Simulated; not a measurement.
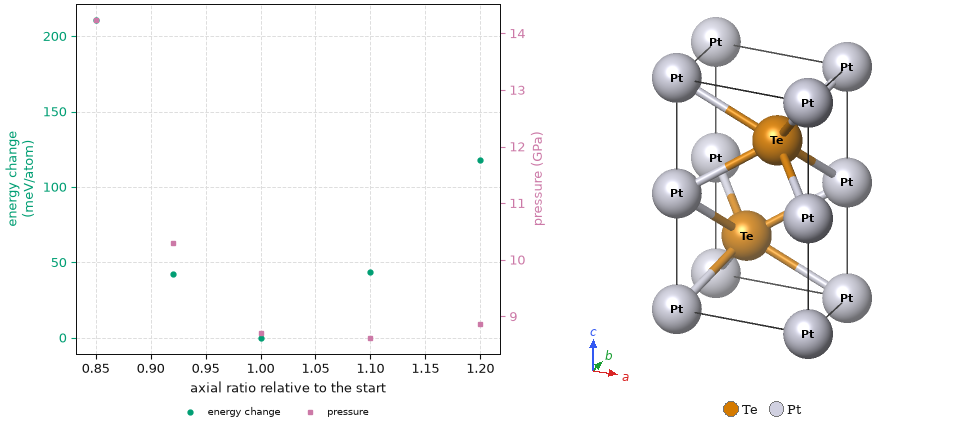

The plot gives the computed energy change and pressure against relative axial ratio for TePt, space group P6_3/mmc (No. 194). The cell is drawn beside the plot.

Structure:
```yaml
crystal:
  lattice:
    - [4.11100, 0.00000, 0.00000]
    - [-2.05550, 3.56023, 0.00000]
    - [0.00000, 0.00000, 5.44600]
  atoms:
    - { symbol: Te, position: [0.33333, 0.66667, 0.25000] }
    - { symbol: Te, position: [0.66667, 0.33333, 0.75000] }
    - { symbol: Pt, position: [0.00000, 0.00000, 0.00000] }
    - { symbol: Pt, position: [0.00000, 0.00000, 0.50000] }
```

Computed with an electronic-structure code: deformation of a crystal at fixed volume, lengths along the axis scaled against those across it, fractional coordinates fixed, by plane-wave density functional theory with PAW datasets, free energies less that of the undisturbed cell, pressure positive in compression; scalar-relativistic. Level: LDA, no spin polarisation.

- wave cutoff: 420 eV
- k mesh: 15×15×10
- occupations: Gaussian
- smearing width: 0.15 eV
- k shift: (0, 0, 0) (mesh steps)
- start: as given
- path: axial
- axis direction: (0, 0, 1) (Cartesian unit vector)

Question: Where does the curve of the energy change have its lowest point?

Answer: The lowest computed point is at relative axial ratio 1.00 (0 meV/atom).

Question: What does the pressure do across the range?

Answer: It goes from 14.239 GPa at relative axial ratio 0.85 to 8.859 GPa at 1.20, not monotonically, with a low of 8.623 GPa at 1.10.

Note: reference crystal is not relaxed; the atomic fractions, and in a volume scan the shape, are frozen while scaling, which makes layered, chain and framework solids too stiff.

The computed values:

```tsv
axial ratio relative to the start	energy change (meV/atom)	pressure (GPa)
0.85	211	14.239
0.92	42	10.289
1.00	0	8.704
1.10	44	8.623
1.20	118	8.859
```

Cost: 5 of the runs behind this (LDA single point; inputs of 4 atoms) took 19 to 22 s of wall time each (median 21 s), on one thread (processor not recorded). The program was a development build.
